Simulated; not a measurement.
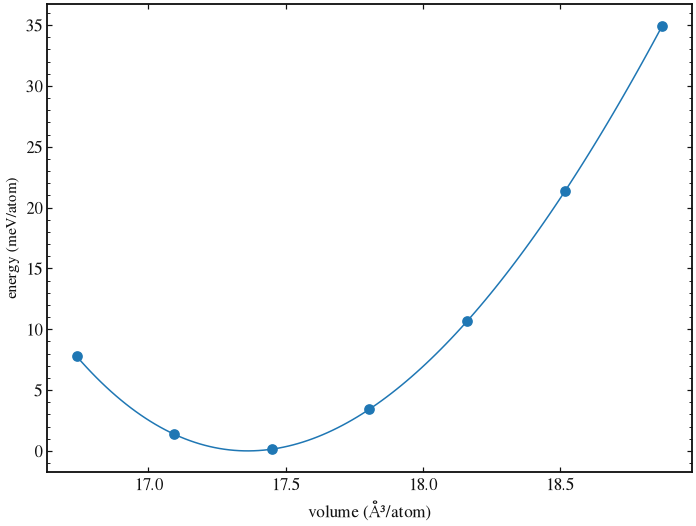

The figure shows the energy against volume for Ag, space group P6_3/mmc (No. 194).

The given structure:
```xyz
2
Lattice="2.9300 0.0000 0.0000 -1.4650 2.5375 0.0000 0.0000 0.0000 4.7900" Properties=species:S:1:pos:R:3 pbc="T T T"
Ag    1.4650    0.8458    3.5925
Ag    0.0000    1.6916    1.1975
```

Method: plane-wave DFT, no spin polarisation; energies at scaled volumes of the given cell, shape and fractions fixed, counted from the fit's minimum, third-order Birch-Murnaghan fit. Level: r2SCAN.

k mesh 10×10×6; occupations Fermi–Dirac; smearing width 0.05 eV; potentials built-in PAW; wave cutoff 500 eV; density cutoff 2000 eV.

This calculation gives: equilibrium volume 17.36 Å³/atom and bulk modulus 102 GPa.

Now the level changes from r2SCAN to PBE0. The second calculation uses wave cutoff 420.0 eV and k mesh 6×6×4. What happens?

The equilibrium volume rises from 17.36 to 17.94 Å³/atom (+3.3 %) and the bulk modulus falls from 102 to 86 GPa (−16 %).

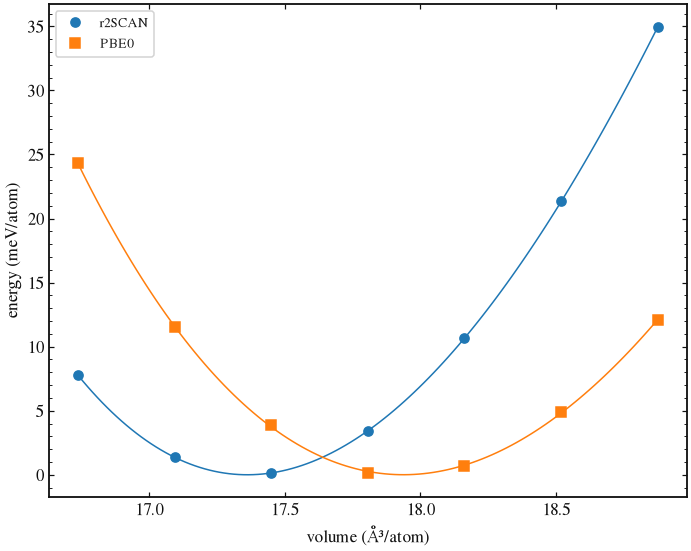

The two results together.

For r2SCAN, limits of the calculation: shape and atomic fractions are frozen while scaling, which makes layered, chain and framework solids too stiff.

For PBE0, limits of the calculation: coarse k mesh; shape and atomic fractions are frozen while scaling, which makes layered, chain and framework solids too stiff.

V0 and the bulk modulus come from third-order Birch–Murnaghan fits.

Wall-clock times with 2 atoms in the input: r2SCAN single point (7 runs), 4.7 to 6.5 s each; r2SCAN equation of state, 41 s; PBE0 single point (7 runs), 69 to 84 s each; PBE0 equation of state, 9 min. They ran on 2 threads of Intel Xeon at 2.5 GHz (Skylake/Cascade Lake). The times give a sense of scale, and aren't a controlled comparison. The hosts were shared, and the program was a development build.
